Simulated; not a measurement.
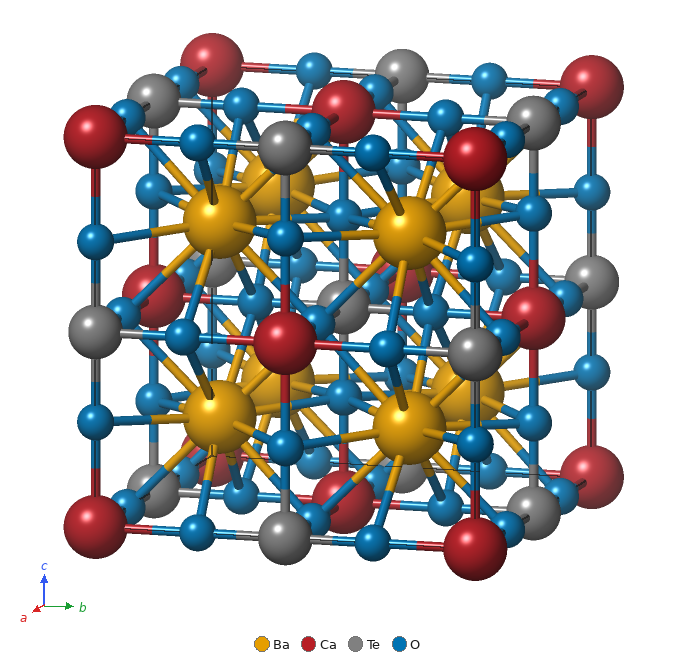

Ball-and-stick drawing of the structure, looking slightly off an axis. The parallelepiped is the conventional unit cell. Cell: a = 8.40 Å, b = 8.40 Å, c = 8.40 Å, α = 90.00°, β = 90.00°, γ = 90.00°.

The structure is a structure as deposited in the Crystallography Open Database, scaled to 101.6 % of the listed volume; no relaxation was done. A calculation with the program used it as input.

**Characterise what is shown.**

Its composition is Ba2CaTeO6. The space group is Fm-3m (No. 225); the lattice is face-centred cubic. It adopts the structure known as double perovskite (elpasolite, K₂NaAlF₆ type). Atoms per cell: 40 (8 Ba, 4 Ca, 4 Te, 24 O). Numbers of contacts at bonding distance: Ba 12, Ca 6, Te 6 and O 6.

Electronic-structure method: DFT, PAW plane waves, r2SCAN. Parameters: an energy cutoff of 500 eV, k-points about 0.26 Å⁻¹ apart, Fermi-Dirac smearing of 0.1 eV, no spin polarisation.

**How large a gap does the method give, if there is one?**

An insulator at this level, with a gap of 4.06 eV on the k-mesh.

**How charged are the atoms, by the Bader scheme?**

Ba +1.60 e; Ca +1.58 e; Te +3.39 e; O -1.36 e.

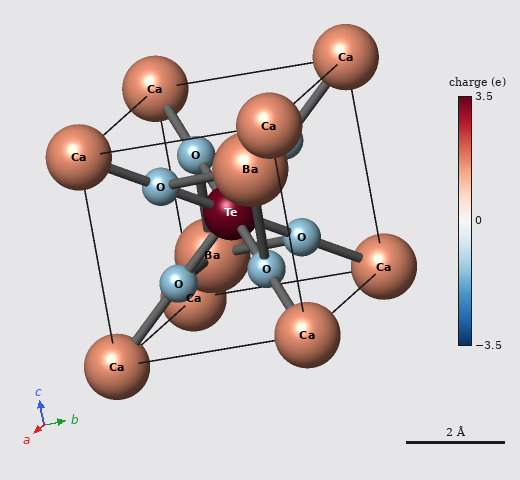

The atoms coloured by those charges. The run's cell of 10 atoms is drawn, so axes and origin can differ from the first picture.

**Is this the optimised geometry for these settings?**

No. The largest force is 0.37 eV/Å, on O. The pressure is -0.2 GPa, so the cell would contract.

Cost: the run behind this (10 atoms in its input) took 1.7 min of wall time on one thread (processor not recorded). The program was a development build.
